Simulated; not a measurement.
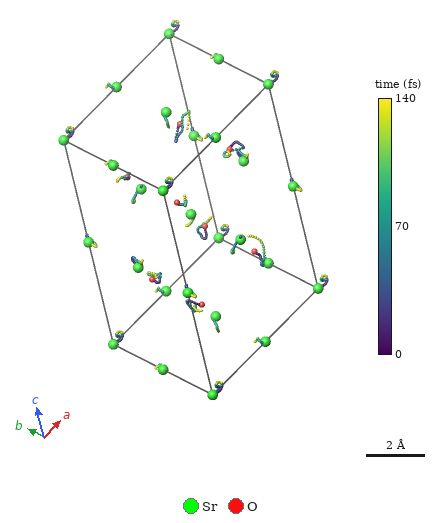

A Born-Oppenheimer molecular dynamics run of a 16-atom cell of SrO (set up in Fm-3m), 140 fs long. Dots mark each atom's position at evenly spaced times, coloured by time; spheres stand at the starting positions. Seen slightly off an axis in the reduced simulation cell.

Theory: DFT PBEsol, scalar-relativistic, plane waves, PAW. Run with plane-wave cutoff 420 eV; k-point mesh 2 × 2 × 2; Fermi-Dirac smearing 0.224 eV; volume 1.1 times that of the reference cell; Langevin thermostat (NVT); set temperature 2600 K; time step 4 fs; friction 0.02 per fs.

> How do the atoms move?

In the second half of the run the atoms are, in the root-mean-square, this far from where they began (common drift taken out): Sr 0.40 Å, O 0.37 Å. The run lasts only 140 fs, too short to tell vibration from diffusion. The mean temperature in the second half is 2418 K (standard deviation 432 K). The potential energy still changes at the end, so equilibrium isn't shown. The potential energy in the second half lies on average 286 meV per atom above the first frame. The mean pressure there is 0.6 GPa. The time step of 4 fs is long for the fastest vibrations here (lightest element oxygen).

The run took 90 s on 4 threads of Intel(R) Xeon(R) Platinum 8259CL CPU @ 2.50GHz (Skylake/Cascade Lake), with other jobs on the host, peak memory 0.85 GiB.
